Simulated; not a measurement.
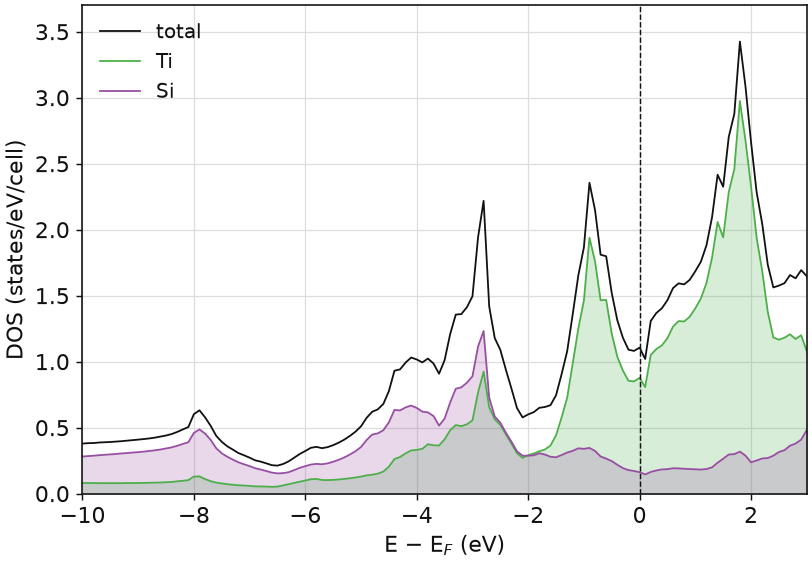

Density of states of TiSi, space group Cmmm, 2 atoms in the cell. DFT PBE, scalar-relativistic, plane waves, PAW, no spin polarisation, 20×20×14 k mesh, 420 eV cutoff, Gaussian smearing of 0.1 eV. Energies are counted from the Fermi level. The partial curves are projected on Löwdin-orthogonalised atomic shells.

It is a metal. The density of states at the Fermi level is about 1.1 per eV and cell (mean within 0.25 eV), or 0.56 per atom. By projected weight, the states within 0.3 eV of the Fermi level are Ti (85 %) and Si (15 %). The tallest peak in the window is at 1.8 eV; by projected weight it is Ti (90 %).

Timing: the PBE single point behind this (2 atoms in its input) took 77 s of wall time on one thread of AMD EPYC (Zen 3), with a peak memory of 0.69 GiB. The host was shared, and the program was a development build.
